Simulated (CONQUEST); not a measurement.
# Run report: AgO, density-of-states run

- system: AgO (4 atoms in the cell)
- method: Kohn-Sham DFT of a periodic cell, PBEsol, PseudoDojo NC PBEsol, no spin polarisation (CONQUEST 1.3)

The structure derives from an entry of the Crystallography Open Database. It belongs to a series of runs on one base structure; here: atoms moved at random by about 0.1 A.

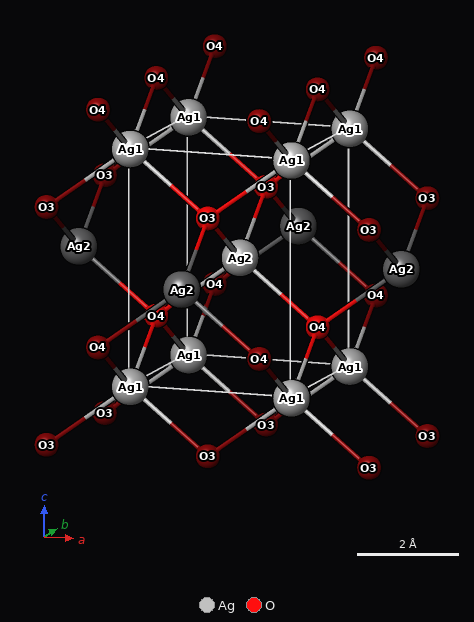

Fig. 1: The input geometry (ball-and-stick view of the cell of the calculation, seen slightly off an axis; neighbours outside the cell are drawn fainter; atoms are numbered from 1 in the order of the input).

## Input
```
IO.Title AgO
IO.Coordinates coords.dat
IO.FractionalAtomicCoords F
IO.Iprint 2
IO.Iprint_init 1
General.NumberOfSpecies 2
General.PseudopotentialType hamann
AtomMove.TypeOfRun static
AtomMove.FullStress T
Grid.GridCutoff 120
DM.SolutionMethod diagon
Diag.MPMesh T
Diag.GammaCentred T
Diag.MPMeshX 5
Diag.MPMeshY 5
Diag.MPMeshZ 4
Diag.kT 0.00183747
minE.SCTolerance 1e-6
Diag.SmearingType 1
Diag.MPOrder 1
SC.MaxIters 100
IO.AtomChargeOutput T
IO.writeDOS T
IO.write_proj_DOS T
%block ChemicalSpeciesLabel
1 107.870 Ag
2 16.000 O
%endblock
```

Machine: 1 thread of Intel Xeon (Granite Rapids), 96 GiB of memory available, shared host.

Command:
```bash
Conquest, then PostProcessCQ with the Process lines added to Conquest_input
```

## Output
```
Simulation cell dimensions:     6.4353 a0 x     6.4353 a0 x     9.1009 a0

      Atomic coordinates (a0)
         Atom         X         Y         Z  Species
            1    0.0529    0.0071    9.0471        1
            2    3.2706    3.2248    4.4967        1
            3    3.1728    6.3779    6.6158        2
            4    6.3904    3.1602    2.0653        2

         Monkhorst-Pack mesh:   5 x   5 x   4 gamma-centred
        This calculation includes non-local pseudopotentials,
         with a maximum core radius of      7.24651550

    Job title: AgO
    Job to be run: static calculation

    Ground state search:
      Support functions represented with PAO basis
      1:1 PAO to SF mapping
      Non-spin-polarised electrons
      Solving for the K matrix using diagonalisation
      Using order  1 Methfessel-Paxton smearing

    Integration grid size:     32 x   32 x   48

    Integration grid spacing:  0.201 a0 x 0.201 a0 x 0.190 a0

    Number of species:  2
    --------------------------------------------------------
    |   #  mass (au)  Charge (e)  SF Rad (a0)  NSF  Label  |
    --------------------------------------------------------
    |   1    107.870      19.000        7.642   19  Ag     |
    |   2     16.000       6.000        5.229   13  O      |
    --------------------------------------------------------
          SCF tolerance:                 0.00000100
          SCF iterations:               100

    LibXC version:  6. 2. 2
    Using the GGA functional Perdew, Burke & Ernzerhof SOL
    Using the GGA functional Perdew, Burke & Ernzerhof SOL

           radial cut-off to be used is taken to be max PAO cut-off radius for this species:    7.246516

           greatest ang. mom. for making density from PAOs:  2

           radial cut-off to be used is taken to be max PAO cut-off radius for this species:    4.856058

           greatest ang. mom. for making density from PAOs:  2
    Minimum blocs/proc is      768. Maximum blocs/proc is      768
    set_atom_dens: In set_atomic_density, electrons :      50.000000000000
 matrix_size & matrix_size_padH =           64          64

    Screened ion int: energy:    -283.678112447177 Ha

    new_SC_potl: Starting.  Tolerance:  0.10000E-05

    PulayMixSC: Starting Pulay mixing, A_up =  0.500 A_dn =  0.500
    PulayMixSC: Spin non-polarised calculation.
          Harris-Foulkes Energy            :      -342.647047062120294 Ha
          GroundState Energy (kT --> 0)    :      -342.647008101989627 Ha
          Free Energy (E-TS)               :      -342.646988621924265 Ha
          DFT Total Energy                 :      -342.189185338569587 Ha
          Total number of electrons        :        50.000000000000163
    PulayMixSC: Pulay iteration     1 residual:              0.59187E-02
          Harris-Foulkes Energy            :      -342.640284093913465 Ha
          GroundState Energy (kT --> 0)    :      -342.640294348411601 Ha
          Free Energy (E-TS)               :      -342.640299475660697 Ha
          DFT Total Energy                 :      -342.199675809758560 Ha
          Total number of electrons        :        50.000014986638050
    PulayMixSC: Pulay iteration     2 residual:              0.66134E-02
          Harris-Foulkes Energy            :      -342.528048357185185 Ha
          GroundState Energy (kT --> 0)    :      -342.528056926592740 Ha
          Free Energy (E-TS)               :      -342.528061211296517 Ha
          DFT Total Energy                 :      -342.525295675455766 Ha
          Total number of electrons        :        50.000019765431489
    PulayMixSC: Pulay iteration     3 residual:              0.86763E-03
          Harris-Foulkes Energy            :      -342.527073420046179 Ha
          GroundState Energy (kT --> 0)    :      -342.527079684498688 Ha
          Free Energy (E-TS)               :      -342.527082816724885 Ha
          DFT Total Energy                 :      -342.526615075358961 Ha
          Total number of electrons        :        50.000026206437518
    PulayMixSC: Pulay iteration     4 residual:              0.38200E-03
          Harris-Foulkes Energy            :      -342.526898554541390 Ha
          GroundState Energy (kT --> 0)    :      -342.526904736066342 Ha
          Free Energy (E-TS)               :      -342.526907826828847 Ha
          DFT Total Energy                 :      -342.526890174746086 Ha
          Total number of electrons        :        50.000031277353990
    PulayMixSC: Pulay iteration     5 residual:              0.35790E-04
          Harris-Foulkes Energy            :      -342.526893262361568 Ha
          GroundState Energy (kT --> 0)    :      -342.526900129096759 Ha
          Free Energy (E-TS)               :      -342.526903562464383 Ha
          DFT Total Energy                 :      -342.526893049395028 Ha
          Total number of electrons        :        50.000030333328191
    PulayMixSC: Pulay iteration     6 residual:              0.85116E-05
          Harris-Foulkes Energy            :      -342.526892493468722 Ha
          GroundState Energy (kT --> 0)    :      -342.526899476511403 Ha
          Free Energy (E-TS)               :      -342.526902968032744 Ha
          DFT Total Energy                 :      -342.526892490655371 Ha
          Total number of electrons        :        50.000030925737327
    PulayMixSC: Pulay iteration     7 residual:              0.93100E-06
    PulayMixSC: Reached SCF tolerance of  0.93100E-06 after      7 iterations
      | Number of electrons      =        50.000031
      |* band energy as 2Tr[K.H] =       -54.145219673768324 Ha
      |  screened ion-ion energy =      -283.678112447177114 Ha
      |  Ha correction           =         1.634210212471071 Ha
      |  XC correction           =        -6.337768964796173 Ha
      | GS Energy with kT -> 0   =      -342.526899476511403 Ha
      | Free Energy as E-TS      =      -342.526902968032744 Ha
      |* Harris-Foulkes energy   =      -342.526892493468722 Ha
      |* DFT total energy        =      -342.526892490655371 Ha
      |  estimated accuracy      =        -0.000000002813351 Ha
    get_E_and_F: Change in energy during last step of electronic optimisation:  0.76889E-06

    BIBLIOGRAPHY: Please consider citing the following references in the conquest.bib file

    CONQUEST:         Bowler2002pt, Miyazaki2004, Nakata2020
    Basis:            Bowler2019
    DM:               Bowler:2006xr
    Pseudopotentials: Hamann2013, Bowler2019
    XC references from LibXC:
```

## File coords.dat
```
    6.4353229652     0.0000000000     0.0000000000
    0.0000000000     6.4353229652     0.0000000000
    0.0000000000     0.0000000000     9.1009210162
4
  0.0529273137   0.0071206849   9.0471118207 1 T T T
  3.2705887963   3.2247821675   4.4966513126 1 T T T
  3.1727879756   6.3778748371   6.6157871198 2 T T T
  6.3904494582   3.1602133545   2.0653266117 2 T T T
```

## File PostProcessCQ.log
```
CONQUEST charge density conversion and STM image simulation

D. R. Bowler (UCL) and A. Nakata (NIMS)

  Creating projected density of states (pDOS); also generating DOS

  Calculating density of states (DOS)
    Reading k-points from eigenvalues file, not setting from input file
    Fermi level:     -0.20128 Ha   (=    -5.477 eV)
  Reading bands between   -0.100E+13Ha and    0.100E+13Ha
  Bands     1 to    64 were written out by CONQUEST
  DOS lower limit set by user:     -1.00130 Ha
  DOS upper limit set by user:      0.29870 Ha
  Sigma set by user:     0.002000 Ha
  Dividing DOS into   401 bins of width     0.003290 Ha
 iDOS_low is    7.9999999999999130
  DOS between      -1.009 Ha and Ef integrates to       34.001 electrons
  DOS between      -1.009 Ha and       0.307 Ha integrates to       47.832 electrons

  Calculating projected density of states (DOS)
    Resolving in l
    Producing pDOS for all atoms in cell
  Opening block file: hilbert_make_blk.dat
  Original run on        1 processors
  Results of integrating pDOS between      -1.009 and       0.307 Ha (electrons per atom).
       Atom       Total        l=0        l=1        l=2
          1      10.238      0.342      0.449      9.447
          2      10.238      0.342      0.449      9.447
          3       6.762      1.924      4.789      0.050
          4       6.762      1.924      4.789      0.050
  Integrated pDOS:      34.001 electrons
```

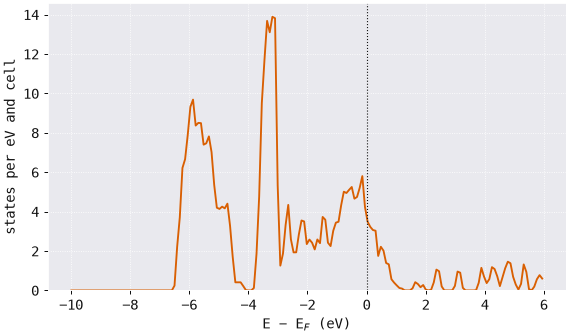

Fig. 2: Density of states from the levels on the mesh of the run, whose fine structure reflects that mesh, with energies from the Fermi level of the run. At the top of the window the curve may fall because the computed bands end.

## Results in brief

| quantity | value |
| --- | --- |
| outcome | converged |
| space group (tolerance 0.01 Å) | P1 (1) |
| electrons treated | 50 |
| free energy | −9320.6319 eV |
| Fermi energy of the self-consistent step | −5.477 eV |
| gap on the k-point mesh | none (metallic) |
| wall time | 25 s |
| peak memory | 0.4 GiB |
